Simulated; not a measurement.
System: Sn, space group Fd-3m (No. 227).

The given structure:
```yaml
crystal:
  lattice:
    - [0.00000, 3.32732, 3.32732]
    - [3.32732, 0.00000, 3.32732]
    - [3.32732, 3.32732, 0.00000]
  atoms:
    - { symbol: Sn, position: [0.00000, 0.00000, 0.00000] }
    - { symbol: Sn, position: [0.25000, 0.25000, 0.25000] }
```

Computed with an electronic-structure code: third-order Birch-Murnaghan fit to density functional energies at scaled volumes of the given relaxed cell, shape and atoms relaxed at each volume (as far as symmetry leaves them free); energies count from the fitted minimum; plane waves with PAW datasets, Γ-centred k mesh. Level: PBE, no spin polarisation.

- wave cutoff: 420 eV
- k mesh: 12×12×12
- occupations: Gaussian
- smearing width: 0.1 eV

What does the calculation give for the energy above the minimum and pressure against volume? The volume takes the values 32.417, 33.522, 34.627, 35.732, 36.837, 37.942, 39.047, 40.521 Å³/atom.

A third-order Birch–Murnaghan fit gives V0 = 36.85 Å³/atom, B0 = 35.6 GPa and B′ = 4.8. The energy above the minimum is 76.0 meV/atom at volume 32.417 Å³/atom and 33.8 meV/atom at 40.521 Å³/atom; the lowest computed point is at volume 36.837 Å³/atom (0.0 meV/atom), and no other minimum shows. The pressure falls from 6.24 GPa at volume 32.417 Å³/atom to −2.69 GPa at 40.521 Å³/atom, and changes sign near 36.9 Å³/atom. The solid is metallic at every point.

```json
{"volume (Å³/atom)": "32.417", "energy above the minimum (meV/atom)": "76.0", "pressure (GPa)": "6.24"}
{"volume (Å³/atom)": "33.522", "energy above the minimum (meV/atom)": "40.1", "pressure (GPa)": "4.25"}
{"volume (Å³/atom)": "34.627", "energy above the minimum (meV/atom)": "16.8", "pressure (GPa)": "2.58"}
{"volume (Å³/atom)": "35.732", "energy above the minimum (meV/atom)": "4.0", "pressure (GPa)": "1.19"}
{"volume (Å³/atom)": "36.837", "energy above the minimum (meV/atom)": "0.0", "pressure (GPa)": "0.02"}
{"volume (Å³/atom)": "37.942", "energy above the minimum (meV/atom)": "3.4", "pressure (GPa)": "-0.97"}
{"volume (Å³/atom)": "39.047", "energy above the minimum (meV/atom)": "13.0", "pressure (GPa)": "-1.80"}
{"volume (Å³/atom)": "40.521", "energy above the minimum (meV/atom)": "33.8", "pressure (GPa)": "-2.69"}
```

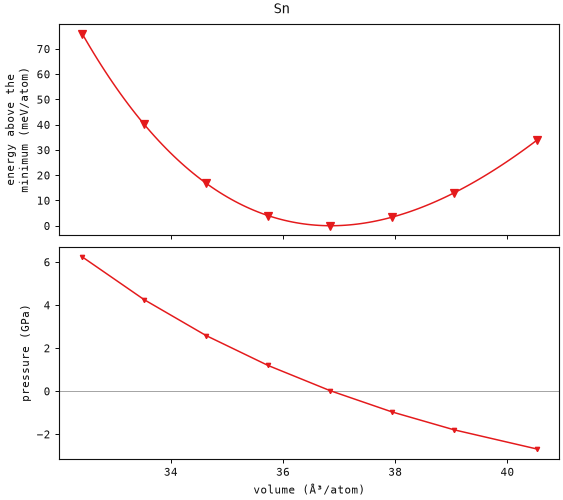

Limits of the calculation: the gap is small or closes, and spin-orbit coupling could change it.

Wall times with 2 atoms in the input, where recorded: PBE single point (7 runs), 4.9 to 8.9 s each; PBE cell relaxation, 14 s. They ran on one thread of Arm Neoverse V1. Launch command: `dft run input.yaml --threads 1 --pin off --max-ram 2560MiB --backend cpu --events-out ev --progress --plain --runs-dir out`. The times give a sense of scale, and aren't a controlled comparison. The hosts were shared with other jobs. The program was a development build.
